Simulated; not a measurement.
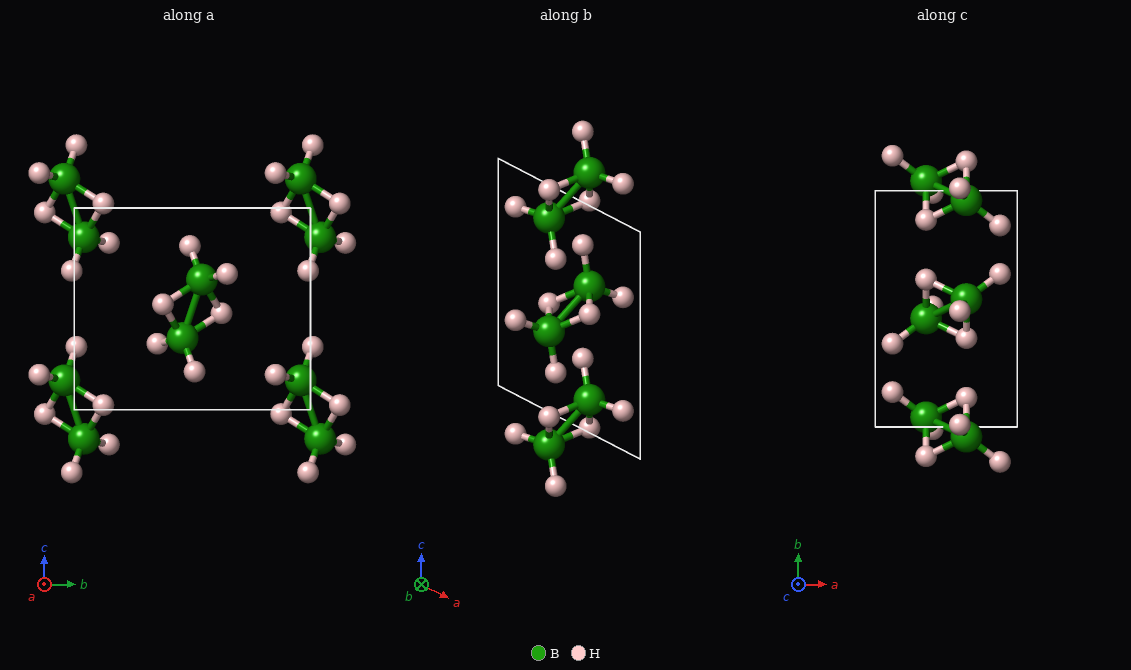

Figure: ball-and-stick view along the a axis, along the b axis and along the c axis. The conventional unit cell is drawn as a box. Finite groups of bonded atoms are drawn whole.

Size of the cell: a = 4.40 Å, b = 6.50 Å, c = 6.24 Å, α = 90.00°, β = 117.40°, γ = 90.00°.

What is the formula unit?

BH3. The cell holds 4 B, 12 H, counting shared atoms by their share.

Which of the 230 space groups is it?

P2_1/c (No. 14), with B on 4e, H on 4e, H on 4e and H on 4e.

What are the neighbours of B?

Four H and one B (about 1.2 to 1.3 Å to H, 1.7 Å to B).

Does the bonding give isolated units, chains, sheets or a framework?

The bonds build separate B2H6 groups.

The structure was taken from a structure as deposited in the Crystallography Open Database. The atoms were relaxed in a fixed cell with the program, DFT, PBE, plane-wave PAW, scalar-relativistic.

Run time: the run behind this (16 atoms in its input) took 36 s of wall time on one thread of Arm Neoverse V2. The host was shared with other jobs. The program was a development build.
